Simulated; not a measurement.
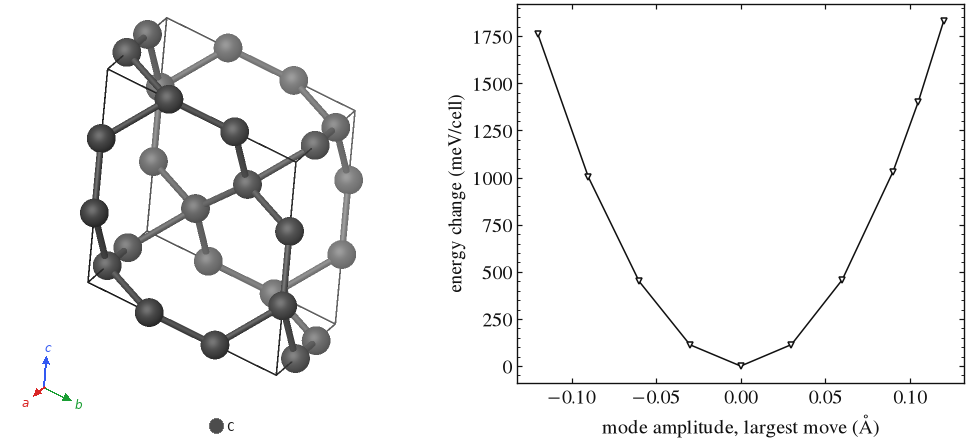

The plot gives the computed energy change against mode amplitude for C, space group Im-3m (No. 229). The cell is drawn beside the plot.

Structure:
```
CELL_PARAMETERS angstrom
-2.42911 2.42911 2.42911
2.42911 -2.42911 2.42911
2.42911 2.42911 -2.42911
ATOMIC_POSITIONS crystal
C 0.32546 0.00000 0.00000
C 0.67454 0.67454 0.67454
C 0.00000 0.32546 0.00000
C 0.00000 0.00000 0.32546
C 0.00000 0.67454 0.00000
C 0.32546 0.32546 0.32546
C 0.67454 0.00000 0.00000
C 0.00000 0.00000 0.67454
```

Displacement pattern for amplitude 1 (x, y, z for each atom, in the order of the cell):
```csv
atom,x,y,z
C1,-0.04,0.67,-0.74
C2,-0.04,0.74,-0.67
C3,0.63,0.00,0.00
C4,-0.71,0.07,-0.07
C5,-0.63,0.00,0.00
C6,0.04,-0.74,0.67
C7,0.04,-0.67,0.74
C8,0.71,-0.07,0.07
```

Calculation: a normal mode of the cell frozen into a crystal at growing amplitude, by plane-wave density functional theory with PAW datasets, free energies less that of the undisturbed cell, pressure positive in compression; scalar-relativistic. Level: r2SCAN, no spin polarisation.

| setting | value |
| --- | --- |
| wave cutoff | 500 eV |
| k mesh | 8×8×8 |
| occupations | Gaussian |
| smearing width | 0.05 eV |
| k shift | (0, 0, 0) (mesh steps) |
| start | relaxed |

From this curve and the settings, what does the calculation give for the force along the mode, pressure and gap on the k mesh at the same points?

The force along the mode falls from 28.8 eV/Å at mode amplitude −0.120 Å to −30.4 eV/Å at 0.120 Å, and changes sign near 0.000 Å. The pressure goes from 2.639 GPa at mode amplitude −0.120 Å to 2.994 GPa at 0.120 Å, not monotonically, with a low of 0.012 GPa at 0.000 Å. The gap on the k mesh stays open and runs from 1.054 eV at mode amplitude −0.120 Å to 0.966 eV at 0.120 Å, with its largest value, 3.186 eV, at 0.000 Å.

| mode amplitude, largest move (Å) | force along the mode (eV/Å) | pressure (GPa) | gap on the k mesh (eV) |
| --- | --- | --- | --- |
| −0.120 | 28.8 | 2.639 | 1.054 |
| −0.090 | 22.0 | 1.492 | 1.594 |
| −0.060 | 14.9 | 0.673 | 2.133 |
| −0.030 | 7.5 | 0.179 | 2.666 |
| 0.000 | 0.0 | 0.012 | 3.186 |
| 0.030 | −7.6 | 0.185 | 2.645 |
| 0.060 | −15.3 | 0.718 | 2.091 |
| 0.090 | −22.9 | 1.642 | 1.529 |
| 0.105 | −26.7 | 2.262 | 1.248 |
| 0.120 | −30.4 | 2.994 | 0.966 |

Run times: 10 of the runs behind this (r2SCAN single point; inputs of 8 atoms) took 2.4 to 17 s of wall time each (median 13 s), on 2 threads of Arm Neoverse V2. Launch command: `dft run input.yaml --threads 2 --pin off --max-ram 5120MiB --backend cpu --events-out ev --progress --plain --runs-dir out`. The hosts were shared with other jobs. The program was a development build.
